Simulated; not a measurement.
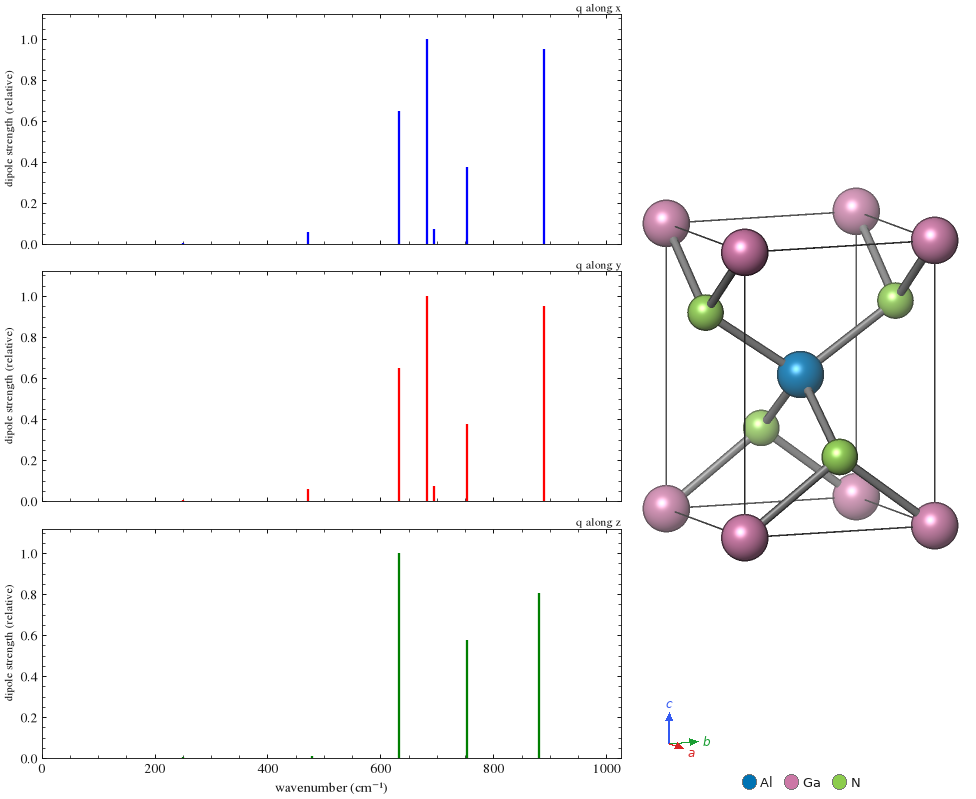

The plot gives the computed polar optical modes, transverse and longitudinal, for each direction of approach to the zone centre for AlGaN₂, space group P-4m2 (No. 115). Each panel is scaled to its strongest line. The conventional cell is drawn beside the plot.

Structure:
```xyz
4
Lattice="3.0687 0.0000 0.0000 0.0000 3.0687 0.0000 0.0000 0.0000 4.3121" Properties=species:S:1:pos:R:3 pbc="T T T"
Al    1.5344    1.5344    2.1561
Ga    0.0000    0.0000    0.0000
N     1.5344    0.0000    3.1829
N     0.0000    1.5344    1.1292
```

Computed with an electronic-structure code: optical phonons of an insulator on the approach to the zone centre along x, y and z with the field of polar modes, imaginary frequencies are negative; plane waves with PAW datasets. Level: PBE, no spin polarisation.

```
    setting   value
wave cutoff  420 eV
     k mesh   8×8×6
occupations   fixed
   pressure  22 GPa
```

Where do the polar lines stronger than 2 % of the strongest lie for each direction?

Answer. Along x the polar lines lie at 471.5, 633.0, 681.8, 695.4, 752.4, 889.6 cm⁻¹; along y the polar lines lie at 471.5, 633.0, 681.8, 695.4, 752.4, 889.6 cm⁻¹; along z the polar lines lie at 633.0, 752.4, 881.0 cm⁻¹.

Limits of the calculation: response not fully shown to be converged on the k mesh.

Time and hardware: the PBE phonon run behind this took 1.7 min of wall time on one thread of Intel Xeon Platinum 8375C (Ice Lake), with a peak memory of 0.92 GiB. Command: `dft run input.yaml --threads 1 --pin off --max-ram 3072MiB --backend cpu --events-out ev --progress --plain --runs-dir out`. The host was shared with other jobs. The program was a development build.
